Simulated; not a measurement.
Ga₈As₄P₄O (cell with a defect)

The calculation's input:

```
crystal:
  lattice:
    - [3.9221596206, 6.7933797383, 0.0]
    - [-3.9221596206, 6.7933797383, 0.0]
    - [0.0, 4.5289198255, 6.4086276918]
  atoms:
    - { symbol: Ga, position: [0.0024966168, 0.0024966168, 0.9925101497] }
    - { symbol: Ga, position: [0.0024966168, 0.5024966168, 0.9925101497] }
    - { symbol: Ga, position: [0.5024966168, 0.0024966168, 0.9925101497] }
    - { symbol: Ga, position: [0.5024966168, 0.5024966168, 0.9925101497] }
    - { symbol: Ga, position: [0.4974213617, 0.4974213617, 0.507735915] }
    - { symbol: Ga, position: [0.4974213617, 0.9974213617, 0.507735915] }
    - { symbol: Ga, position: [0.9974213617, 0.4974213617, 0.507735915] }
    - { symbol: Ga, position: [0.9974213617, 0.9974213617, 0.507735915] }
    - { symbol: P, position: [0.374889052, 0.374889052, 0.8753328439] }
    - { symbol: P, position: [0.374889052, 0.874889052, 0.8753328439] }
    - { symbol: P, position: [0.874889052, 0.374889052, 0.8753328439] }
    - { symbol: P, position: [0.874889052, 0.874889052, 0.8753328439] }
    - { symbol: As, position: [0.8751929795, 0.8751929795, 0.3744210615] }
    - { symbol: As, position: [0.8751929795, 0.3751929795, 0.3744210615] }
    - { symbol: As, position: [0.3751929795, 0.8751929795, 0.3744210615] }
    - { symbol: As, position: [0.3751929795, 0.3751929795, 0.3744210615] }
    - { symbol: O, position: [0.2732765216, 0.2405724785, 0.2524256538] }
basis:
  ecutwfc: 420
  xc_grid: 2
kpoints:
  mp_grid: { grid: [2, 2, 2], shift: [0.0, 0.0, 0.0] }
hamiltonian:
  xc: pbesol
scf:
  occupations: { method: gaussian, width: 0.02 }
output:
  forces: true
  stress: false
  eigenvalues: true
  write_density: true
  write_potential: true
  elf: true
  volumetric_format: npy
relax:
  adjacent_minimum: "off"
  f_tol: 0.02
  max_steps: 60
```

Command:

```sh
dft run input.yaml --threads 4 --pin off --max-ram 8192MiB --backend cpu --events-out ev --progress --plain --runs-dir out
```

The fields are those of the relaxed geometry.

All numbers below come from DFT PBEsol, scalar-relativistic, plane waves, PAW.

Question: What will maps of the valence pseudo-density and electron localisation function show?

Answer: Ga–P (2.35 Å): the density is about 0.55 e/Å³ at the midpoint; the ELF peaks at about 0.90 in the valence shell of P, 0.9 Å from its nucleus, and is about 0.75 at the midpoint.
Ga–As (2.42 Å): ρ at the midpoint is about 0.52 e/Å³; the ELF peaks at about 0.75 between the atoms: localised, covalent bonding.
Ga–P (2.38 Å): ρ is about 0.53 e/Å³ halfway; the ELF peaks at about 0.90 in the valence shell of P, 0.9 Å from its nucleus, and is about 0.75 at the midpoint.
Ga–As (2.42 Å): ρ at the midpoint is about 0.52 e/Å³; the ELF peaks at about 0.75 between the atoms (localised, covalent bonding).

Question: Does the calculation give a band gap?

Answer: It is gapped, with a Kohn–Sham gap of 0.94 eV on the k-point mesh, an upper bound to the gap of this method.

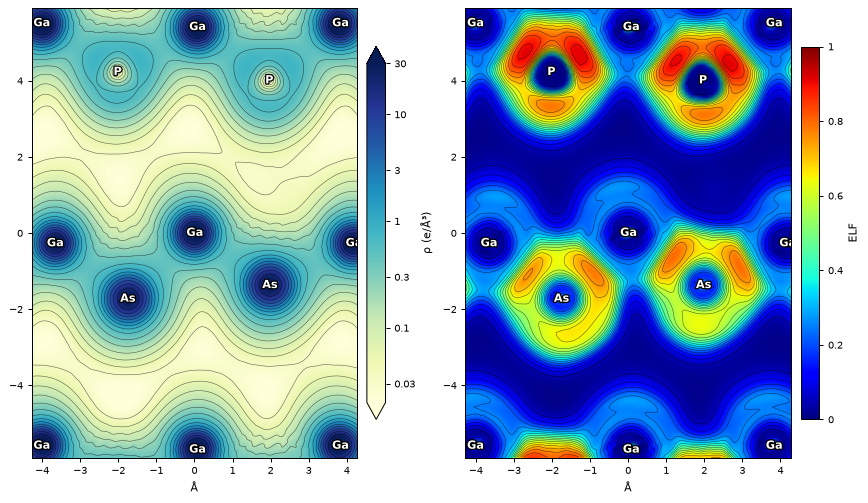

Computed valence pseudo-density and electron localisation function on the (101̄) plane of the calculation cell, in this order. 

The density is the valence pseudo-density of a PAW calculation; it isn't the true density close to the nuclei.

Timing: the PBEsol relaxation behind this (17 atoms in its input) took 61 s (wall time) on 4 threads of Intel Xeon 6975P-C (Granite Rapids), with a peak memory of 1.4 GiB. The host was shared, so the time is rough. The program was a development build.
